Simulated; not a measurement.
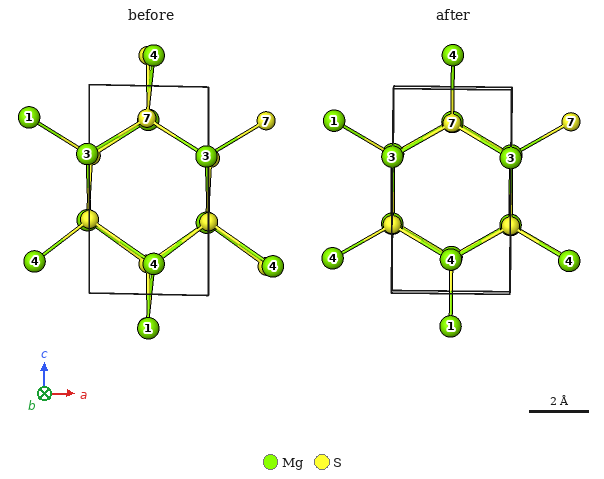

The structure of solid MgS (set up in P1) (coarse preliminary run) before (left) and after (right) a relaxation, at one scale.

A ball-and-stick model of the cell of the calculation, seen along the b axis.

The calculation used an electronic-structure code, DFT PBE, scalar-relativistic, plane waves, PAW.

Input file:
```yaml
crystal:
  lattice:
    - [-4.0902623224, 0.0423917717, 0.0129009835]
    - [0.0206367162, 0.0884125204, -6.4427629668]
    - [0.0734247025, -7.1550105651, 0.0957318888]
  atoms:
    - { symbol: Mg, position: [0.4951283477, 0.5114685558, 0.8366737476] }
    - { symbol: Mg, position: [-0.0135017284, 0.5058712524, 0.3490525337] }
    - { symbol: Mg, position: [-0.0165149253, -0.0067952187, 0.6667849205] }
    - { symbol: Mg, position: [0.5404826288, -0.01091046, 0.1460643288] }
    - { symbol: S, position: [0.0167203897, 0.6249003477, 0.6582839922] }
    - { symbol: S, position: [0.4921673022, 0.6227770672, 0.1456632963] }
    - { symbol: S, position: [0.4838048543, 0.1263023796, 0.8441115927] }
    - { symbol: S, position: [0.0017131311, 0.1263901159, 0.3533655883] }
basis:
  ecutwfc: 420
kpoints:
  mp_grid: { grid: [4, 2, 2] }
hamiltonian:
  xc: pbe
scf:
  occupations: { method: gaussian, width: 0.1 }
  lower_state_search: "off"
output:
  forces: true
  stress: true
  eigenvalues: true
relax:
  adjacent_minimum: "off"
  f_tol: 0.025
  max_steps: 60
  cell: { stress_tol: 0.25 }
```

Command:
```bash
dft run input.yaml --threads 1 --pin off --max-ram 2560MiB --backend cpu --events-out ev --progress --plain --runs-dir out
```

### Summarise the run.

Mg4 moves most relative to the cell: 0.23 Å roughly along [−2 1 1]. By element the largest moves are Mg 0.23 Å, S 0.15 Å. The drawn cell changes as follows: a 4.091 → 4.060 Å (−0.7 %), b 6.443 → 6.473 Å (+0.5 %), c 7.156 → 7.016 Å (−2.0 %), α 91.6° → 90.0°, β 91.2° → 90.1°, γ 90.4° → 90.0°; the volume changes by −2.2 %. Some distances before and after: Mg4–S8 2.816 → 2.465 Å, Mg2–S6 2.670 → 2.463 Å, Mg1–S5 2.619 → 2.464 Å, Mg1–S6 2.306 → 2.461 Å. Among the angles between lasting bonds that change: S8–Mg4–S8 100.0° → 110.9°, Mg4–S8–Mg4 100.0° → 110.9°, S6–Mg2–S6 102.0° → 111.0°. The space group, which depends on the tolerance, stays P1 (No. 1). After 2 accepted moves (3 points after the start) the energy has fallen by 0.557 eV per cell of the calculation. Largest force component: 1.4 eV/Å at the start, 0.022 eV/Å at the end. The pressure goes from 0.11 to 0.13 GPa. The SCF was repeated once at an unchanged geometry on a basis and grid sized afresh for the cell, which shifted the energy by 0.1 meV per cell of the calculation at most. Cost: 12 s on 1 thread of Intel(R) Xeon(R) 6975P-C (Granite Rapids), with other jobs on the host, peak memory 0.44 GiB.
